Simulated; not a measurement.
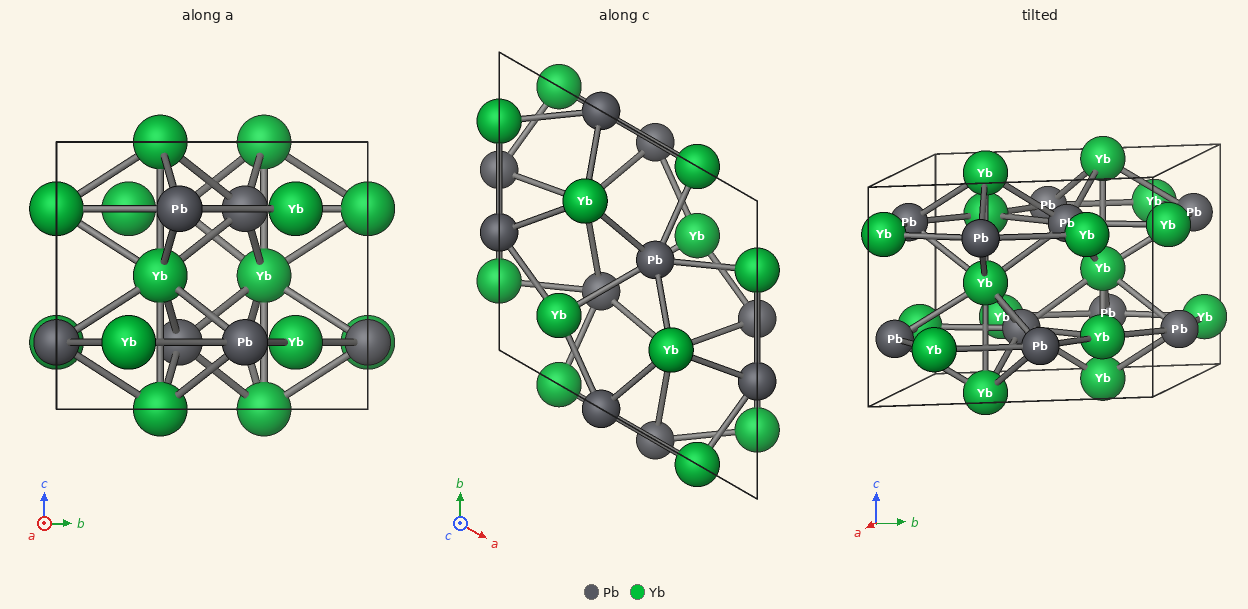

View along the a axis, along the c axis and slightly off an axis, drawn as a ball-and-stick model. The wireframe shows the conventional unit cell.

Edges and angles: a = 9.28 Å, b = 9.28 Å, c = 6.89 Å, α = 90.00°, β = 90.00°, γ = 120.00°.

Sticks mark Pb–Yb up to 3.57 Å, Yb–Yb up to 3.65 Å (cut-off distances).

Q: Determine the stoichiometry.

A: Yb5Pb3. The cell holds 10 Yb, 6 Pb, counting shared atoms by their share.

Q: What space-group symmetry does the structure have?

A: P6_3/mcm (No. 193), with Pb on 6g, Yb on 4d and Yb on 6g.

Q: What is the coordination of Pb?

A: Each Pb has seven Yb at about 3.2 to 3.5 Å.

Q: What extended units do the bonds make?

A: The bonds build a three-dimensional framework.

The picture shows a structure as deposited in the Crystallography Open Database, scaled to 98.5 % of the listed volume; the geometry isn't optimised. A calculation with the program used it as input.

Cost: the run behind this (16 atoms in its input) took 21 min (wall time) on 2 threads (processor not recorded). The program was a development build.
